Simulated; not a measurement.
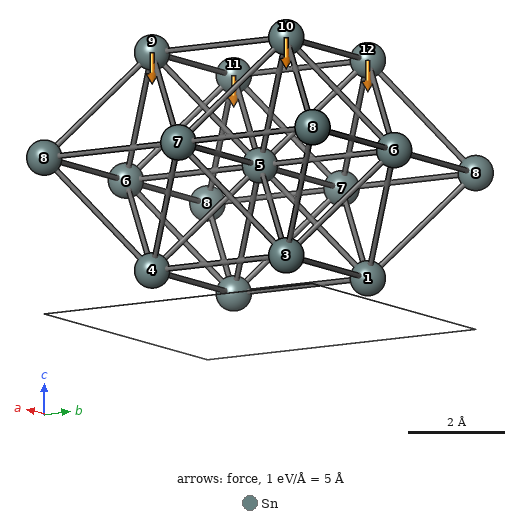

Starting geometry of a slab of composition Sn (cut from the I4/mmm phase) with the computed forces as orange arrows. A ball-and-stick model of the cell of the calculation, outlined in the plane, without the vacuum, seen from a free direction.

Case: clean slab, lower planes held. The slab is the (1 1 0) face of Sn. 4 atoms are held fixed.

The calculation used an electronic-structure code, DFT PBE+D3(BJ), scalar-relativistic, plane waves, PAW.

Input file:
```yaml
crystal:
  lattice:
    - [6.836300296, 0.0, 0.0]
    - [0.630772772, 6.8071379777, 0.0]
    - [0.0, 0.0, 20.6055862628]
  atoms:
    - { symbol: Sn, position: [0.25, 0.75, 0.3882442313] }
    - { symbol: Sn, position: [0.25, 0.25, 0.3882442313] }
    - { symbol: Sn, position: [0.75, 0.75, 0.3882442313] }
    - { symbol: Sn, position: [0.75, 0.25, 0.3882442313] }
    - { symbol: Sn, position: [0.5, 0.5, 0.5] }
    - { symbol: Sn, position: [0.5, 0.0, 0.5] }
    - { symbol: Sn, position: [0.0, 0.5, 0.5] }
    - { symbol: Sn, position: [0.0, 0.0, 0.5] }
    - { symbol: Sn, position: [0.75, 0.25, 0.6117557687] }
    - { symbol: Sn, position: [0.75, 0.75, 0.6117557687] }
    - { symbol: Sn, position: [0.25, 0.25, 0.6117557687] }
    - { symbol: Sn, position: [0.25, 0.75, 0.6117557687] }
basis:
  ecutwfc: 420
kpoints:
  mp_grid: { grid: [3, 3, 1] }
hamiltonian:
  xc: pbe
  dispersion: d3bj
scf:
  occupations: { method: gaussian, width: 0.1 }
output:
  forces: true
  eigenvalues: true
  write_density: true
  write_potential: true
  elf: true
  volumetric_format: npy
relax:
  adjacent_minimum: "off"
  f_tol: 0.03
  max_steps: 70
  constraints: [{ sites: [0, 1, 2, 3] }]
efield:
  axis: 3
  dipole_correction: true
  ramp_width: 0.04
```

Run as
```bash
dft run input.yaml --threads 4 --pin off --max-ram 10240MiB --backend cpu --events-out ev --progress --plain --runs-dir out
```

**What follows when this structure is relaxed?**

It isn't relaxed: the largest force vector, on Sn atoms, is 0.14 eV/Å. The atoms end up moving mostly along the starting forces (cosine between the two patterns 0.90). After 3 accepted moves (4 points after the start) the energy has fallen by 0.112 eV per cell of the calculation. Largest force component: 0.14 eV/Å at the start, 0.0026 eV/Å at the end. The line search rejected the trial step at point 3 of the run, counted from 0. The largest moves, 0.33 Å, are those of Sn9, Sn10, Sn11 and Sn12. Sn9 goes along the normal (−c). The cell doesn't change. Near-neighbour distances that change, for instance: Sn1–Sn5 3.257 → 3.141 Å, Sn1–Sn6 3.418 → 3.308 Å.

A run of the PBE+D3(BJ) relaxation behind this (12 atoms in its input) needed 30 s of wall time on 4 threads of AMD EPYC 9R14 (Zen 4), with a peak memory of 1.9 GiB. The host was shared with other jobs. The program was a development build.
